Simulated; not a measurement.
# BN: what the fields show

```
N B
1.0
     1.28803   -2.21816    0.00000
    -3.81985   -2.19262    0.00000
     0.00000    0.00000   -4.22685
N B
4 4
Direct
  0.50000 0.83333 0.87472
  0.00000 0.33333 0.87472
  0.00000 0.66667 0.37472
  0.50000 0.16667 0.37472
  0.50000 0.83333 0.50028
  0.00000 0.33333 0.50028
  0.00000 0.66667 0.00028
  0.50000 0.16667 0.00028
```

Space group P2₁; a cell that goes back to a database of computed crystals (as listed there, or changed since), not necessarily the ambient phase.

The calculation used Kohn-Sham DFT of a periodic cell, PBE, built-in PAW.

In a PAW calculation such maps are meaningful between the atoms, not at the nuclei.

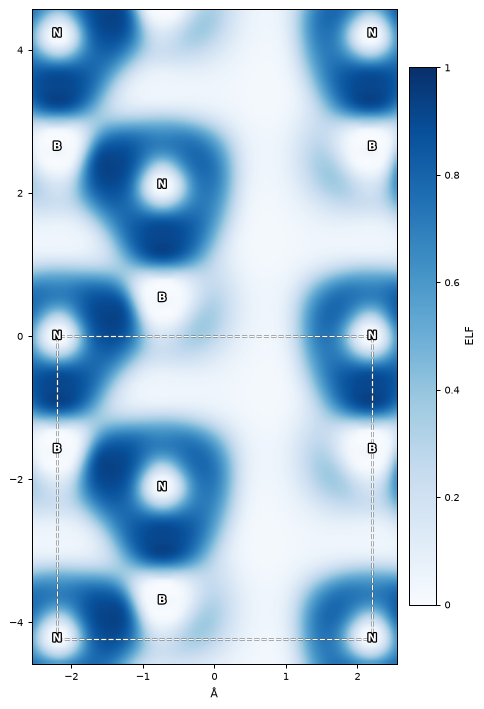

Figure 1. Electron localisation function on the (100) plane of the standardised cell.

What do the fields say about this system?

Answer. The plane passes through N and B nuclei.
B–N (1.58 Å): the ELF peaks at about 0.95 between the atoms: a polar covalent bond.

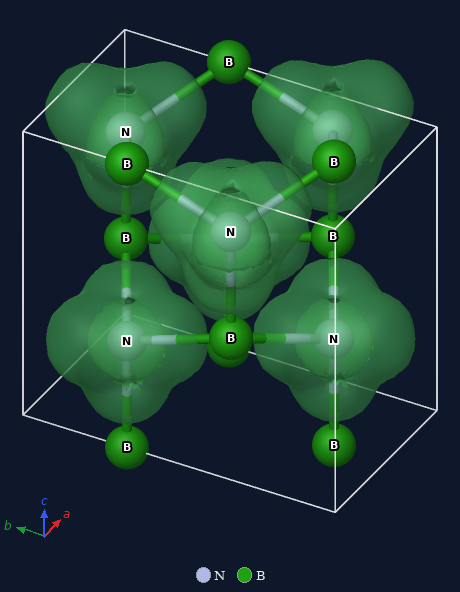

Figure 2. Isosurface of the electron localisation function at 0.7 (green), seen at an oblique angle. Only the valence region is drawn (cores and ρ < 0.01 e/Å³ removed). Sticks mark near contacts.

Where are the electrons localised?

Answer. The ELF exceeds this value in four regions on N in which the atom's valence shell and bonds are merged, counted in one cell of 8 atoms. Any copies at cell faces, edges or corners count once. Along the contacts the grid gives the following. B–N (1.56 Å): the ELF peaks at about 0.95 between the atoms; a polar covalent bond.

Does the calculation make it a metal, or give it a gap?

Answer. It is gapped, with a Kohn–Sham gap of 5.2 eV on the k-point mesh (the band edges may lie off the mesh, which would make the gap smaller).

Timing: the PBE single point behind this (4 atoms in its input) took 2.1 s of wall time on 2 threads of Arm Neoverse V2, with a peak memory of 0.32 GiB. Launch command: `dft run input.yaml --threads 2 --pin off --max-ram 5632MiB --backend cpu --events-out ev --progress --plain --runs-dir out`. The host was shared with other jobs. The program was a development build.
